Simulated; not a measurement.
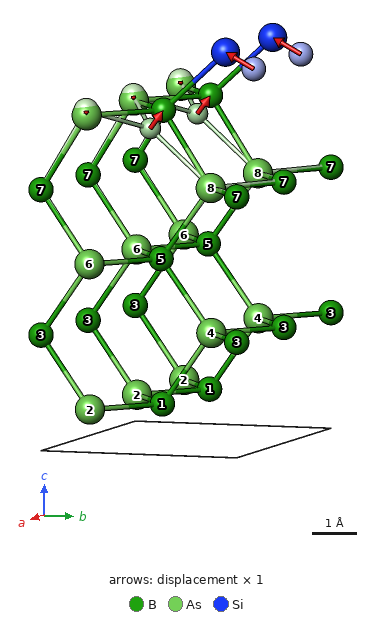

A constrained relaxation of a slab of composition SiB5As5 (cut from the F-43m phase). The starting structure is drawn faded, the final one solid; red arrows show the displacements, at their true length.

Style: ball-and-stick. Shown: the 2 × 1 repeat of the cell, outlined in the plane, without the vacuum, slightly off an axis.

Case: Si put at a hollow As-B-As site. The slab is the (1 1 0) face of BAs with Si on it. 4 atoms are held fixed.

Computed with DFT r2SCAN, scalar-relativistic, plane waves, PAW.

Input
```yaml
crystal:
  lattice:
    - [3.3826817416, 0.0, 0.0]
    - [0.0, 4.7838343962, 0.0]
    - [0.0, 0.0, 25.7653634832]
  atoms:
    - { symbol: B, position: [0.5, 0.5, 0.3299002556] }
    - { symbol: As, position: [0.0, 0.25, 0.3299002556] }
    - { symbol: B, position: [0.0, 0.0, 0.3955442305] }
    - { symbol: As, position: [0.5, 0.75, 0.3955442305] }
    - { symbol: B, position: [0.5, 0.4934532856, 0.461054807] }
    - { symbol: As, position: [0.0, 0.2460315951, 0.4616252428] }
    - { symbol: B, position: [0.0, -0.0003564295, 0.5282244796] }
    - { symbol: As, position: [0.5, 0.7532313039, 0.5268935077] }
    - { symbol: B, position: [0.5, 0.4381531598, 0.5783102238] }
    - { symbol: As, position: [0.0, 0.2308913894, 0.5997350335] }
    - { symbol: Si, position: [0.5, 0.9666453129, 0.6354418847], spin: 2.0 }
basis:
  ecutwfc: 500
kpoints:
  mp_grid: { grid: [8, 6, 1] }
hamiltonian:
  xc: r2scan
scf:
  occupations: { method: gaussian, width: 0.05 }
output:
  forces: true
  eigenvalues: true
  populations: true
  write_density: true
  write_potential: true
  elf: true
  volumetric_format: npy
magnetization:
  spin_polarized: true
relax:
  adjacent_minimum: "off"
  f_tol: 0.03
  max_steps: 70
  constraints: [{ sites: [0, 1, 2, 3] }]
efield:
  axis: 3
  dipole_correction: true
  ramp_width: 0.04
```

Command:
```bash
dft run input.yaml --threads 4 --pin off --max-ram 10240MiB --backend cpu --events-out ev --progress --plain --runs-dir out
```

### Which element moves most?

Silicon: up to 0.78 Å, against 0.54 Å for boron.

### What did the optimiser do to the structure, and how much energy did it gain?

The energy falls by 2.433 eV per cell of the calculation in 7 geometry steps. The largest force component goes from 2.8 to 0.014 eV/Å. The largest move is that of Si11, 0.78 Å at 62° to the normal (+c side). By element the largest moves are Si 0.78 Å, B 0.54 Å, As 0.11 Å. The lattice vectors keep their values. Some distances before and after: B9–Si11 2.926 → 2.067 Å, B9–Si11 (another image) 2.693 → 3.551 Å, As10–Si11 2.303 → 2.945 Å, As8–B9 2.007 → 2.119 Å. New bonds form, among them: B9–Si11 (2.93 → 2.07 Å). Bond angles that change, for instance: B7–As10–B9 91.0° → 108.8°, B5–As8–B9 95.1° → 111.1°, As8–B9–As10 123.0° → 109.6°. The program noted that the starting moments weren't kept. The run took 27 min on 4 threads of Intel(R) Xeon(R) Processor @ 2.50GHz (Skylake/Cascade Lake) (shared host), peak memory 2.5 GiB.

Limits of the set-up: the periodic images lie only 3.4 Å apart, so the values are limited by the cell's size.
